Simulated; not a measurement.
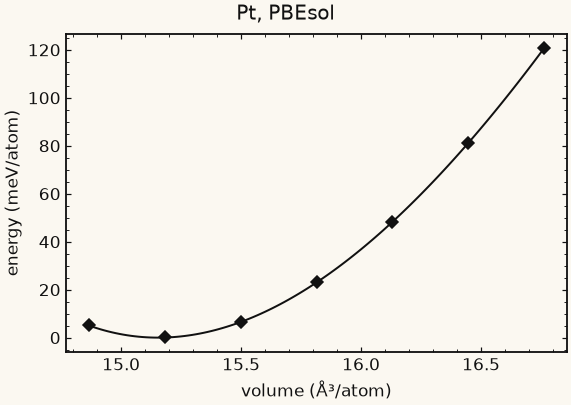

The figure shows the energy against volume for Pt, space group P6_3/mmc (No. 194).

Starting cell:
```
Pt
1.0
     2.76067    0.00000    0.00000
    -1.38033    2.39081    0.00000
     0.00000    0.00000    4.79213
Pt
2
Direct
  0.33333 0.66667 0.25000
  0.66667 0.33333 0.75000
```

Method: all-electron LAPW DFT, no spin polarisation; energies at scaled volumes of the given cell, shape and fractions fixed, counted from the fit's minimum, third-order Birch-Murnaghan fit. Level: PBEsol.

- k mesh: 11×11×6
- occupations: Fermi–Dirac
- smearing width: 0.05 eV
- potentials: all electron LAPW, scalar relativistic
- program settings: basis error eV/atom 0.001

This calculation gives: equilibrium volume 15.15 Å³/atom and bulk modulus 281 GPa.

Now the level changes from PBEsol to LDA. What happens?

The equilibrium volume falls from 15.15 to 14.88 Å³/atom (−1.8 %) and the bulk modulus rises from 281 to 301 GPa (+7.1 %).

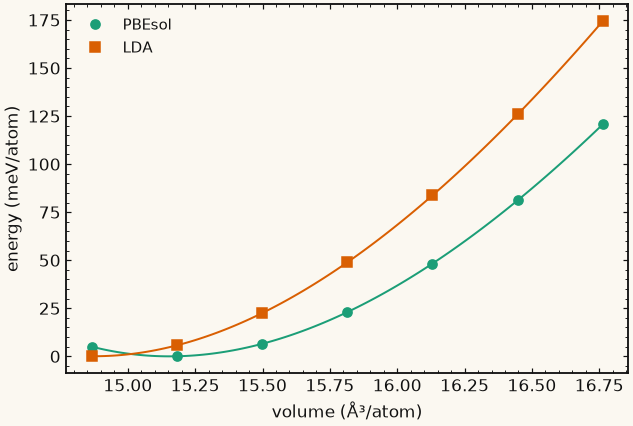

The two results together.

For PBEsol, limits of the calculation: spin-orbit coupling left out, heavy elements; the atomic fractions, and in a volume scan the shape, are frozen while scaling, which makes layered, chain and framework solids too stiff.

For LDA, limits of the calculation: the fit and the printed pressures may not fully agree, or the minimum may lie near the end of the range; spin-orbit coupling left out, heavy elements; the atomic fractions, and in a volume scan the shape, are frozen while scaling, which makes layered, chain and framework solids too stiff.

V0 and the bulk modulus come from third-order Birch–Murnaghan fits.

Wall-clock times with 2 atoms in the input: LDA equation of state, 4.6 min; PBEsol equation of state, 4.9 min. They ran on one thread of Intel Xeon at 2.7 GHz. This isn't a like-for-like benchmark. The hosts were shared, and the program was a development build.
